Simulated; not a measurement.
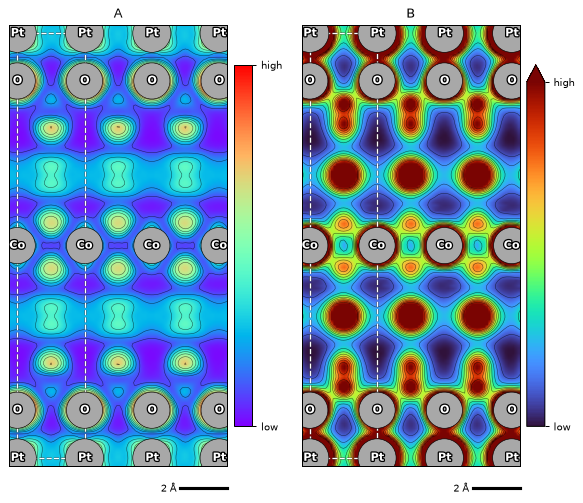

CoPtO2: 2 fields on the (010) plane of the conventional cell, with unlabelled colour scales. Grey discs cover the atomic cores.

Space group R-3m; a cell that goes back to a database of computed crystals (as listed there, or changed since), not necessarily the ambient phase; computed pressure about −4 GPa in this cell; the program warned that a starting moment wasn't kept; spin-polarised, but the moments vanished.

The calculation used Kohn-Sham DFT of a periodic cell, PBE, built-in PAW.

**Match the panels to the quantities (electron localisation function and valence pseudo-density).**

Panel A: electron localisation function. Panel B: valence pseudo-density. From the grid: Pt–O (2.03 Å): ρ is about 0.82 e/Å³ halfway; the ELF peaks at about 0.85 in the valence shell of O, 0.6 Å from its nucleus, and is about 0.20 at the midpoint.

Cost: the PBE single point behind this (4 atoms in its input) took 23 s of wall time on 2 threads of Arm Neoverse V2, with a peak memory of 0.55 GiB. The host was shared, so the time is rough. The program was a development build.
